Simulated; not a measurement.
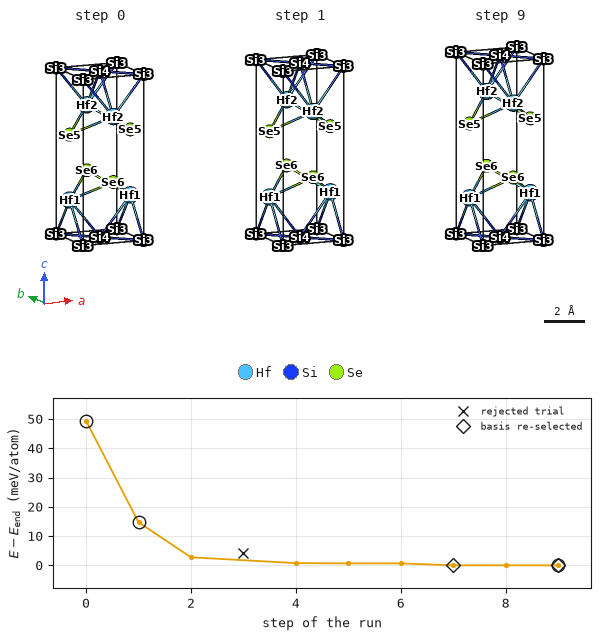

Frames of a relaxation of solid HfSiSe (set up in P4/nmm), marked on the history of the run. A ball-and-stick model of the cell of the calculation, seen slightly off an axis.

Case: biaxial strain in the a-b plane of -6.0 %; c and atoms relaxed.

Method: DFT PBEsol, scalar-relativistic, plane waves, PAW. Settings: plane-wave cutoff 420 eV; k-point mesh 10 × 10 × 4; occupations gaussian; smearing width 0.1 eV; no spin polarisation; cell relaxed at fixed a, b, gamma; force threshold 0.008 eV/Å; at most 40 steps.

What happens along the run?

Answer. The largest moves relative to the cell, 0.080 Å, are those of Hf1 and Hf2. Hf2 goes along +c. By element the largest moves are Hf 0.080 Å, Se 0.061 Å. Si stays in place. The drawn cell changes as follows: a = b unchanged at 3.358 Å, c 8.572 → 9.377 Å (+9.4 %); the volume changes by +9.4 %. Among the contacts that change: Hf1–Si3 2.648 → 2.736 Å, Hf1–Se6 2.617 → 2.670 Å. Among the angles between lasting bonds that change: Hf1–Se6–Hf1 130.3° → 125.6°. The space group stays P4/nmm (No. 129). After 6 accepted moves (9 points after the start) the energy has fallen by 49.4 meV per atom. The largest force component goes from 0.94 to 0.0004 eV/Å. Pressure: 19.99 GPa at the start and 8.84 GPa at the end. The line search rejected the trial step at point 3 of the run, counted from 0. The SCF was repeated twice at an unchanged geometry on a basis and grid sized afresh for the cell, which shifted the energy by 0.7 meV per atom at most. Cost: 4.8 min on 1 thread of Arm Neoverse V2, on a shared host, peak memory 0.58 GiB. Energy changes below include the shifts from bases selected anew. From step 0 to 1: Se atoms move most (0.09 Å), volume +4.9 %, energy −34.6 meV per atom. From step 1 to 9: Se atoms move most (0.16 Å), volume +4.3 %, energy −14.7 meV per atom.

```tsv
step	E − E(0), meV/atom	largest force component, eV/Å	pressure, GPa	volume, Å³/atom	note
0	0.00	0.9400	19.99	16.113	
1	-34.64	0.5570	9.58	16.898	
2	-46.61	0.3482	9.29	17.681	
3	-45.05	0.4772	7.60	17.893	rejected
4	-48.60	0.0278	8.76	17.671	
5	-48.68	0.0018	8.85	17.609	
6	-48.69	0.0008	8.90	17.594	
7	-49.35	0.0016	8.93	17.594	same geometry, new basis
8	-49.35	0.0005	8.84	17.626	
9	-49.36	0.0004	8.84	17.626	same geometry, new basis
```
